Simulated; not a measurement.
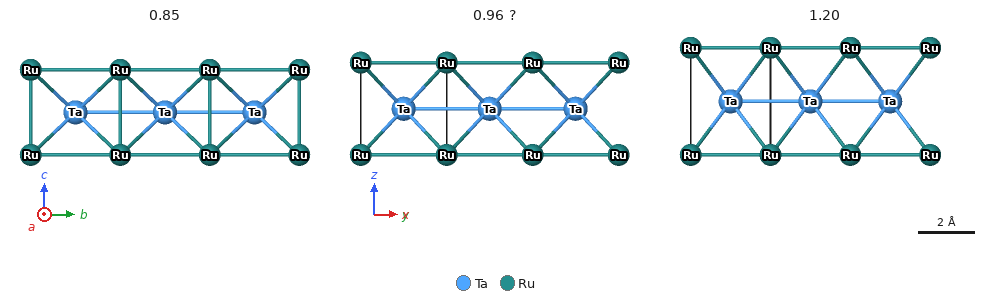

A scan of solid TaRu (Cmmm): the ratio of the cell's length along z to its lengths across, counted as 1 for the reference, is changed at fixed volume (a c/a path), with the atoms kept at their fractional coordinates. x, y and z are the Cartesian axes of the input. Style: ball-and-stick. Shown: the cell of the calculation, repeated 3 × 3 × 1 with one cell outlined, along the a axis.

Method: DFT r2SCAN, scalar-relativistic, plane waves, PAW. (plane-wave cutoff 500 eV; k-point mesh 22 × 22 × 20; occupations gaussian; smearing width 0.15 eV; no spin polarisation). Energies (free energies at the smearing named) are counted from the relaxed crystal.

```tsv
axial ratio over its reference value	E − E(ref) (meV/atom)
0.85	27.2
0.92	27.4
0.96	?
1.00	0.0
1.10	57.5
1.20	170.0
```

**Fill in the missing row.**

A straight line between the two neighbours gives 13.7 meV/atom. A cubic through the four nearest rows (0.85, 0.92, 1.00, 1.10) gives, with Lagrange weights, (−0.0853)(27.2) + (0.6111)(27.4) + (0.5133)(0.0) + (−0.0391)(57.5) = 12.2 meV/atom. The calculation gives 7.4 meV/atom, so the cubic is 4.8 meV/atom too high and the straight line 6.3 meV/atom too high, as the curve bends upwards here.

The whole profile:

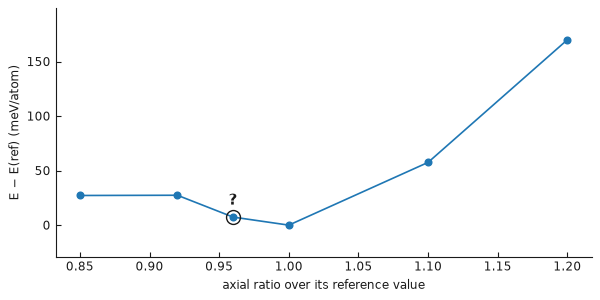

Cost: 6 of the runs behind this (r2SCAN single point; inputs of 2 atoms) needed 78 s to 1.7 min of wall time each (median 85 s), on one thread of Intel Xeon at 2.7 GHz. Launch command: `dft run input.yaml --threads 1 --pin off --max-ram 2560MiB --backend cpu --events-out ev --progress --plain --runs-dir out`. The hosts were shared, and the program was a development build.
